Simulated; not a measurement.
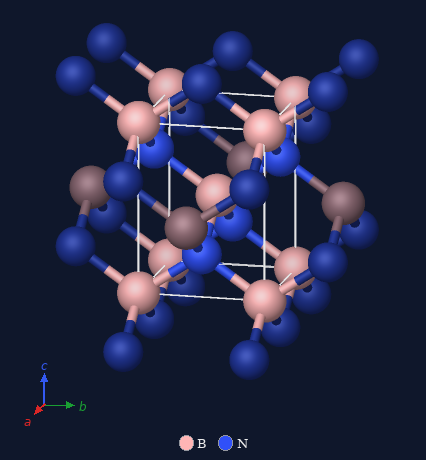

We look at a ball-and-stick model of the crystal slightly off an axis. The wireframe shows the conventional unit cell. Atoms just outside the outline that bond to atoms inside are added, in fainter colours.

BN, space group I-4m2 (No. 119), a = 2.623 Å, b = 2.623 Å, c = 3.566 Å, α = 90.00°, β = 90.00°, γ = 90.00°. Starting structure: a structure based on an entry of the Crystallography Open Database. The cell was then strained or its atoms displaced on purpose. A calculation with the program used it as input.

This one geometry was computed with an electronic-structure code (DFT, plane waves, PAW) at three levels of theory: PBE, r2SCAN and HSE06. It was relaxed with r2SCAN and then strained.

> Which level gives the highest pressure at this volume, and what does that say about its equilibrium volume?

Highest: PBE (-10.6 GPa), which points to the largest equilibrium volume. Lowest, with the smallest volume: HSE06 (-19.8 GPa). Levels within 0.5 GPa of each other can't be told apart.

> How does the band gap change with the level of theory?

PBE: a gap of 3.77 eV, indirect; r2SCAN: a gap of 4.27 eV, indirect; HSE06: a gap of 5.06 eV, indirect.

> Collect the results in a table.

| level | cutoff (eV) | k-mesh of the run's cell | gap (eV) | pressure (GPa) |
| --- | --- | --- | --- | --- |
| PBE | 420 | 12×12×12 | 3.77 | -10.6 |
| r2SCAN | 500 | 12×12×12 | 4.27 | -15.5 |
| HSE06 | 420 | 8×8×8 | 5.06 | -19.8 |

Gaps are taken on the k-mesh, the band path or extra points of each run.

Wall time of the runs with 2 atoms in the input: PBE single point, 0.91 s; r2SCAN single point, 1.6 s; HSE06 single point, 10 s. They ran on 4 threads of Arm Neoverse V1. Launch command: `dft run input.yaml --threads 4 --pin off --max-ram 5529MiB --backend cpu --events-out ev --progress --plain --runs-dir out`. The times give a sense of scale, and aren't a controlled comparison. The hosts were shared, and the program was a development build.
